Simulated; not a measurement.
# Run report: AlN, geometry relaxation (part 3 of 3)

The same run, continued: AlN (slab, 16 atoms in the cell); DFT r2SCAN, scalar-relativistic, plane waves, PAW, no spin polarisation; cutoff 500 eV, 9×5×1 k-mesh, Gaussian smearing of 0.05 eV. The structure derives from an entry of the Crystallography Open Database. The input holds or restrains some coordinates. It belongs to a series of runs on one base structure; here: clean slab, lower half held.

Geometry of the input (Å; fractional positions):
```
3.1067  0.0000  0.0000
-1.5533  5.6589  0.0000
0.0000  0.0000  25.3985
Al 0.8812  0.7624  0.3347
Al 0.1500  0.3001  0.3502
N  0.7335  0.4671  0.3702
N  0.0024  0.0047  0.3858
Al 0.4942  0.9884  0.4279
Al 0.7631  0.5261  0.4434
N  0.3465  0.6931  0.4634
N  0.6154  0.2308  0.4790
Al 0.1072  0.2145  0.5210
Al 0.3761  0.7522  0.5366
N  0.9596  0.9191  0.5566
N  0.2284  0.4568  0.5721
Al 0.7203  0.4405  0.6142
Al 0.9891  0.9782  0.6298
N  0.5726  0.1452  0.6498
N  0.8414  0.6828  0.6653
```

### Output, continued
```
--- Forces (eV/Å), atoms counted from 1 ---
  atom   1  Al    -0.00027263     0.26001288    -0.74451145
  atom   2  Al    -0.00172371     0.27473201     1.44938594
  atom   3  N      0.00221367    -0.93064416    -1.17564260
  atom   4  N     -0.00021784     0.48667374    -0.86361081
  atom   5  Al    -0.00006842    -0.02092164     1.38473964
  atom   6  Al     0.00028021    -0.13878694     1.75695786
  atom   7  N     -0.00043805     0.07457710    -1.03781855
  atom   8  N      0.00024977    -0.00598473    -0.77297978
  atom   9  Al    -0.00000168    -0.00078897     0.00194762
  atom  10  Al     0.00001102     0.00358237     0.00053172
  atom  11  N      0.00000947    -0.00924516    -0.00434511
  atom  12  N     -0.00001009     0.00302038    -0.00366695
  atom  13  Al    -0.00001902    -0.00024676     0.00191009
  atom  14  Al    -0.00004969     0.00248838     0.00313771
  atom  15  N     -0.00000720     0.01099259     0.00429931
  atom  16  N      0.00007132    -0.00945707    -0.00041461
  max |Σ_I F_I| component: 8.00e-5 eV/Å
--- Band table (eV; the first three rows and the last of 23) ---
  k-point 0: bands = ["-18.5755", "-17.2869", "-17.0324", "-16.1966", "-15.7776", "-15.1121", "-14.7150", "-13.8753", "-8.7270", "-8.0976", "-7.6369", "-6.6907", "-5.9075", "-5.6549", "-5.2666", "-4.7397", "-4.4233", "-4.2811", "-3.9581", "-3.7600", "-3.2370", "-3.0348", "-2.9977", "-2.6619", "-2.4247", "-2.3507", "-2.2871", "-2.1648", "-1.5810", "-1.4749", "-1.2008", "-0.9118", "-0.1570", "0.2886", "2.0009", "2.2468", "3.8409", "4.0590", "4.8003", "4.9380", "5.2710", "5.9705", "6.2119", "6.3891", "6.7289", "7.2116", "7.3223", "7.5863"]
  k-point 1: bands = ["-18.4809", "-17.3810", "-17.0004", "-16.1575", "-15.8934", "-15.2454", "-14.6370", "-13.8969", "-8.4742", "-7.9868", "-7.3973", "-6.4951", "-6.0591", "-5.6614", "-5.1605", "-4.8308", "-4.6166", "-4.2117", "-4.1720", "-3.7181", "-3.3600", "-3.1546", "-2.9467", "-2.8817", "-2.5271", "-2.5208", "-2.1920", "-2.1021", "-1.7114", "-1.6216", "-1.1237", "-0.8790", "-0.4723", "0.2967", "2.3198", "2.8192", "4.0350", "4.3221", "4.7008", "5.1780", "5.4753", "5.7229", "6.2677", "6.4818", "6.6794", "6.8770", "7.3070", "7.4537"]
  k-point 2: bands = ["-18.2417", "-17.6900", "-16.7689", "-16.3493", "-15.8558", "-15.5001", "-14.5285", "-13.9521", "-7.9824", "-7.6083", "-7.1113", "-6.4922", "-5.9387", "-5.7034", "-5.0972", "-4.9336", "-4.8865", "-4.4263", "-4.0419", "-3.9661", "-3.5619", "-3.4695", "-3.3858", "-2.8244", "-2.5454", "-2.5242", "-2.1601", "-2.0226", "-2.0062", "-1.7246", "-1.0765", "-0.8870", "-0.7402", "0.3092", "3.0046", "3.5925", "4.3614", "4.7488", "4.9941", "5.1659", "5.4336", "5.9199", "6.1352", "6.2103", "6.5275", "6.8270", "6.9244", "7.2883"]
  k-point 22: bands = ["-17.4590", "-16.7938", "-16.0456", "-15.4272", "-15.2680", "-14.7500", "-14.2715", "-13.6251", "-8.5188", "-7.9348", "-7.5151", "-7.0611", "-6.5612", "-6.4363", "-6.1562", "-5.7968", "-5.5444", "-5.3708", "-4.9656", "-4.5873", "-4.3894", "-4.1875", "-3.7168", "-3.5020", "-3.2554", "-2.9517", "-2.7289", "-2.5133", "-2.1909", "-1.2959", "-0.9004", "-0.8271", "-0.8174", "0.5022", "1.3439", "2.7615", "4.0152", "4.5588", "4.9927", "5.2695", "5.8545", "5.9549", "6.2346", "6.8975", "7.0537", "7.3755", "7.8162", "8.0244"]
--- Relaxed structure (6 steps of the walk, 6 accepted, 0 SCFs on fresh bases) ---
  F+E_penalty+E_count = -7416.35298574 eV   max|allowed force component| = 1.099e-2 eV/Å
  atoms:
    - { symbol: Al, position: [0.8812022549, 0.7624045098, 0.33466536029999994] }
    - { symbol: Al, position: [0.15003902244999998, 0.3000780449, 0.3501972612] }
    - { symbol: N, position: [0.7335254244, 0.4670508488, 0.3702285234] }
    - { symbol: N, position: [0.00236219195, 0.0047243839, 0.38576042429999996] }
    - { symbol: Al, position: [0.49422286035000007, 0.9884457207000001, 0.42785676539999995] }
    - { symbol: Al, position: [0.7630596279499999, 0.5261192559, 0.4433886663] }
    - { symbol: N, position: [0.34654602985, 0.6930920597, 0.4634199286] }
    - { symbol: N, position: [0.61538279745, 0.2307655949, 0.4789518293999999] }
    - { symbol: Al, position: [0.10533182001459794, 0.2106752594222733, 0.5226389087771252] }
    - { symbol: Al, position: [0.3748674851284671, 0.7497677032289213, 0.538844617339629] }
    - { symbol: N, position: [0.9576319055716613, 0.9152972192825525, 0.5553951503400134] }
    - { symbol: N, position: [0.22762287341978638, 0.45533273926303797, 0.5712056867160699] }
    - { symbol: Al, position: [0.7135742101786301, 0.4272403534659458, 0.614635448531996] }
    - { symbol: Al, position: [0.9824514662133884, 0.9649829677939731, 0.6343297052250451] }
    - { symbol: N, position: [0.5633137139393765, 0.12671074526248893, 0.640088521164405] }
    - { symbol: N, position: [0.8331436313838438, 0.6668418873126621, 0.6628691329596553] }
```

### Trajectory as extended XYZ (Å, eV, eV/Å), 6 frames, from step=1 to step=6
```
16
Lattice="3.1067 0.0000 0.0000 -1.5533 5.6589 0.0000 0.0000 0.0000 25.3985" Properties=species:S:1:pos:R:3:forces:R:3 step=1 energy=-7415.81817
Al    1.5533    4.3144    8.5000   -0.0005   0.2303  -0.9631
Al    0.0000    1.6981    8.8945   -0.0030   0.3294   1.1384
N     1.5533    2.6430    9.4033    0.0039  -0.9517  -0.6901
N     0.0000    0.0267    9.7977   -0.0004   0.4670  -0.3857
Al    0.0000    5.5935   10.8669    0.0000   0.0380   0.8061
Al    1.5533    2.9773   11.2614    0.0005  -0.1708   1.1616
N     0.0000    3.9221   11.7702   -0.0007   0.0294  -1.0487
N     1.5533    1.3059   12.1647    0.0004   0.0713  -0.8820
Al    0.0000    1.2138   13.2338    0.0001  -0.0389   0.9737
Al    0.0000    4.2564   13.6283    0.0005  -0.0233   1.0843
N     1.5533    5.2013   14.1371   -0.0009   0.0708  -1.1647
N     0.0000    2.5850   14.5316    0.0002   0.1605  -1.1135
Al    1.5533    2.4929   15.6008   -0.0008  -0.5361   1.6540
Al    1.5533    5.5355   15.9953    0.0013   0.6447   2.6741
N     1.5533    0.8215   16.5040    0.0012  -0.4128  -2.1927
N     1.5533    3.8642   16.8985   -0.0018   0.0924  -1.0517
16
Lattice="3.1067 0.0000 0.0000 -1.5533 5.6589 0.0000 0.0000 0.0000 25.3985" Properties=species:S:1:pos:R:3:forces:R:3 step=2 energy=-7416.14185
Al    1.5533    4.3144    8.5000   -0.0004   0.2411  -0.8888
Al    0.0000    1.6981    8.8945   -0.0026   0.3103   1.2450
N     1.5533    2.6430    9.4033    0.0035  -0.9453  -0.8520
N     0.0000    0.0267    9.7977   -0.0004   0.4729  -0.5545
Al    0.0000    5.5935   10.8669   -0.0001   0.0189   0.9880
Al    1.5533    2.9773   11.2614    0.0003  -0.1644   1.3761
N     0.0000    3.9221   11.7702   -0.0005   0.0743  -1.0425
N     1.5533    1.3059   12.1647    0.0003  -0.0185  -0.8623
Al    0.0000    1.2010   13.2466   -0.0002  -0.0148   0.6315
Al    0.0000    4.2536   13.6458    0.0001  -0.0724   0.7117
N     1.5533    5.1934   14.1379    0.0003  -0.0021  -0.9322
N    -0.0001    2.5788   14.5114    0.0009   0.1511  -0.6352
Al    1.5532    2.4563   15.5930   -0.0006  -0.3531   1.1223
Al    1.5535    5.4887   16.0270    0.0001   0.3811   1.7134
N     1.5535    0.7701   16.3917    0.0002  -0.1722  -1.2880
N     1.5529    3.8131   16.8725   -0.0010   0.0936  -0.7319
16
Lattice="3.1067 0.0000 0.0000 -1.5533 5.6589 0.0000 0.0000 0.0000 25.3985" Properties=species:S:1:pos:R:3:forces:R:3 step=3 energy=-7416.34453
Al    1.5533    4.3144    8.5000   -0.0003   0.2592  -0.7543
Al    0.0000    1.6981    8.8945   -0.0018   0.2767   1.4385
N     1.5533    2.6430    9.4033    0.0024  -0.9288  -1.1559
N     0.0000    0.0267    9.7977   -0.0002   0.4822  -0.8478
Al    0.0000    5.5935   10.8669   -0.0001   0.0035   1.3803
Al    1.5533    2.9773   11.2614    0.0003  -0.1609   1.7353
N     0.0000    3.9221   11.7702   -0.0003   0.0865  -1.0242
N     1.5533    1.3059   12.1647    0.0002   0.0352  -0.7031
Al    0.0000    1.2004   13.2810    0.0002   0.0818   0.0317
Al    0.0000    4.2479   13.6810    0.0001   0.0945   0.0929
N     1.5533    5.1902   14.1137   -0.0005  -0.0648  -0.1116
N    -0.0001    2.5933   14.5192   -0.0024  -0.1327  -0.0933
Al    1.5530    2.4398   15.6311    0.0023   0.0615  -0.2229
Al    1.5531    5.4726   16.0961    0.0006   0.3085   0.1016
N     1.5531    0.7474   16.2657   -0.0006  -0.3837  -0.0058
N     1.5520    3.8013   16.8380    0.0003  -0.0188   0.1368
16
Lattice="3.1067 0.0000 0.0000 -1.5533 5.6589 0.0000 0.0000 0.0000 25.3985" Properties=species:S:1:pos:R:3:forces:R:3 step=4 energy=-7416.35242
Al    1.5533    4.3144    8.5000   -0.0003   0.2601  -0.7440
Al    0.0000    1.6981    8.8945   -0.0017   0.2743   1.4505
N     1.5533    2.6430    9.4033    0.0023  -0.9287  -1.1772
N     0.0000    0.0267    9.7977   -0.0002   0.4847  -0.8649
Al    0.0000    5.5935   10.8669   -0.0001  -0.0115   1.3943
Al    1.5533    2.9773   11.2614    0.0003  -0.1465   1.7537
N     0.0000    3.9221   11.7702   -0.0004   0.0727  -1.0476
N     1.5533    1.3059   12.1647    0.0001   0.0210  -0.7575
Al    0.0000    1.1968   13.2766    0.0001  -0.0158  -0.0124
Al    0.0000    4.2446   13.6837   -0.0001   0.0278   0.0222
N     1.5533    5.1828   14.1041   -0.0001  -0.0288   0.0217
N    -0.0002    2.5812   14.5109   -0.0003   0.0051   0.0048
Al    1.5531    2.4261   15.6180    0.0004  -0.0222  -0.0508
Al    1.5532    5.4608   16.1089   -0.0001   0.0871  -0.0051
N     1.5532    0.7226   16.2553   -0.0001  -0.0572   0.0016
N     1.5523    3.7801   16.8439    0.0002  -0.0220   0.0112
16
Lattice="3.1067 0.0000 0.0000 -1.5533 5.6589 0.0000 0.0000 0.0000 25.3985" Properties=species:S:1:pos:R:3:forces:R:3 step=5 energy=-7416.35276
Al    1.5533    4.3144    8.5000   -0.0003   0.2601  -0.7440
Al    0.0000    1.6981    8.8945   -0.0017   0.2743   1.4500
N     1.5533    2.6430    9.4033    0.0022  -0.9307  -1.1752
N     0.0000    0.0267    9.7977   -0.0002   0.4865  -0.8662
Al    0.0000    5.5935   10.8669   -0.0001  -0.0204   1.3806
Al    1.5533    2.9773   11.2614    0.0003  -0.1425   1.7641
N     0.0000    3.9221   11.7702   -0.0005   0.0808  -1.0419
N     1.5533    1.3059   12.1647    0.0002  -0.0312  -0.7646
Al    0.0000    1.1884   13.2750    0.0000   0.0383  -0.0220
Al   -0.0001    4.2428   13.6855    0.0001  -0.0384  -0.0036
N     1.5533    5.1770   14.1077    0.0001  -0.0004  -0.0243
N    -0.0001    2.5753   14.5053    0.0000  -0.0014   0.0153
Al    1.5532    2.4138   15.6078    0.0000   0.0078   0.0098
Al    1.5532    5.4549   16.1110   -0.0001   0.0023   0.0142
N     1.5532    0.7125   16.2534    0.0000   0.0055   0.0164
N     1.5524    3.7670   16.8363    0.0001   0.0093  -0.0085
16
Lattice="3.1067 0.0000 0.0000 -1.5533 5.6589 0.0000 0.0000 0.0000 25.3985" Properties=species:S:1:pos:R:3:forces:R:3 step=6 energy=-7416.35299
Al    1.5533    4.3144    8.5000   -0.0003   0.2600  -0.7445
Al    0.0000    1.6981    8.8945   -0.0017   0.2747   1.4494
N     1.5533    2.6430    9.4033    0.0022  -0.9306  -1.1757
N     0.0000    0.0267    9.7977   -0.0002   0.4867  -0.8637
Al    0.0000    5.5935   10.8669   -0.0001  -0.0209   1.3848
Al    1.5533    2.9773   11.2614    0.0003  -0.1388   1.7570
N     0.0000    3.9221   11.7702   -0.0004   0.0745  -1.0378
N     1.5533    1.3059   12.1647    0.0003  -0.0060  -0.7730
Al    0.0000    1.1922   13.2742    0.0000  -0.0008   0.0019
Al   -0.0001    4.2429   13.6858    0.0000   0.0036   0.0005
N     1.5533    5.1796   14.1062    0.0000  -0.0093  -0.0044
N    -0.0001    2.5767   14.5078    0.0000   0.0031  -0.0036
Al    1.5532    2.4177   15.6108    0.0000  -0.0002   0.0020
Al    1.5532    5.4607   16.1110    0.0000   0.0024   0.0031
N     1.5532    0.7170   16.2573    0.0000   0.0110   0.0043
N     1.5525    3.7736   16.8359    0.0000  -0.0095  -0.0005
```

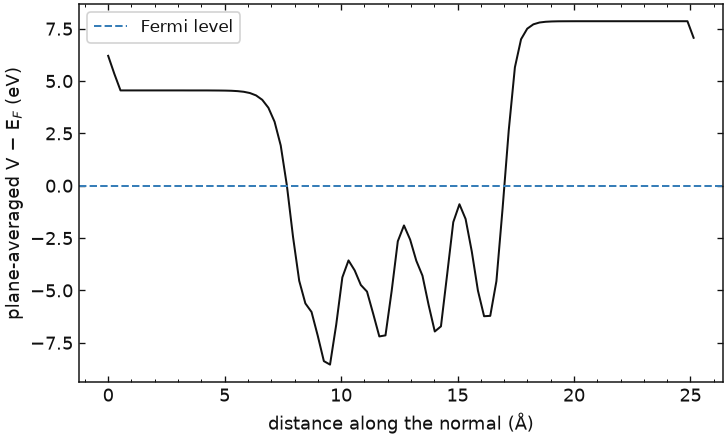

**Figure 1.** Plane average of the electrostatic potential energy of an electron across the cell, from the Fermi level. The vacuum level lies 7.85 eV above the Fermi level on the upper side and 4.55 eV on the lower.

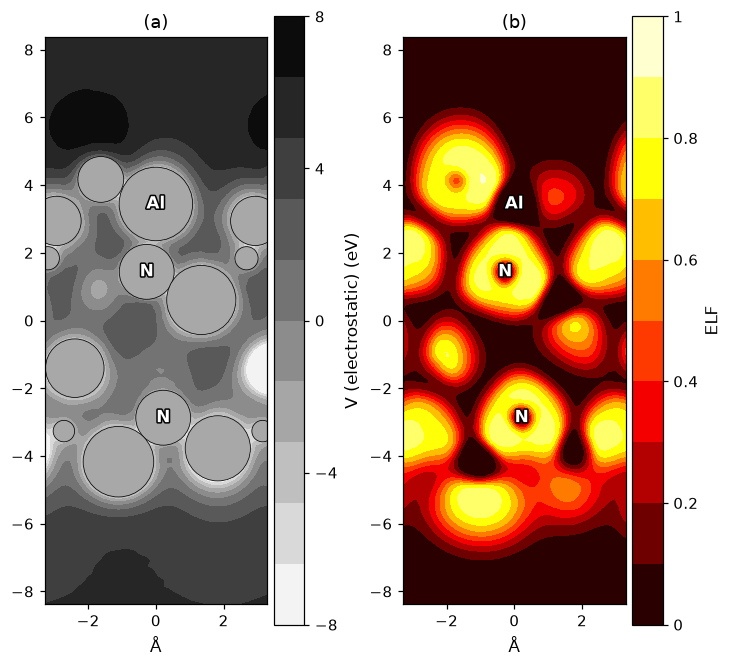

**Figure 2.** (a) electrostatic potential (local pseudopotential plus Hartree) felt by an electron; (b) ELF on the (11̄0) plane of the calculation cell, a cut from vacuum to vacuum. Grey discs, where drawn, cover atomic cores. Al–N (2.02 Å): the ELF is about 0.85 at the midpoint. The fields are those of the smooth PAW valence density.

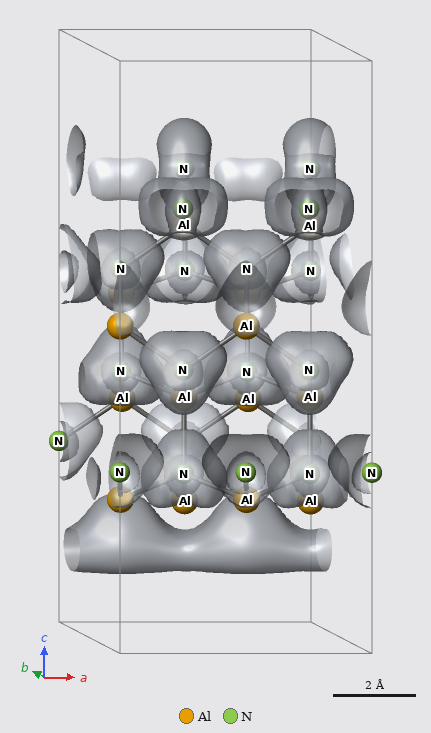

**Figure 3.** Isosurface of the electron localisation function at 0.75 (grey), seen slightly off an axis. Only the valence region is drawn (cores and ρ < 0.01 e/Å³ removed). Sticks mark near contacts. Profiles from the grid: Al–N (1.81 Å): the ELF is about 0.90 at the midpoint.

### Key numbers

```csv
quantity,value
outcome,converged under the restraints of the input
electrons treated,64
free energy,−7416.3530 eV
"work function, top face",7.85 eV
"work function, bottom face",4.55 eV
Fermi energy,−0.786 eV
gap on the k-point mesh,none (metallic)
final volume,446.51 Å³
work function (upper face),7.85 eV
"largest force (length of the vector) at the end, held atoms and coordinates included",1.762 eV/Å
wall time,6.7 min (CPU time 13 min)
peak memory,1.7 GiB
```

### Remarks

Notes on the run: the k-point mesh lowers the symmetry that the run can use; the exchange-correlation potential is rough where the density is thin.
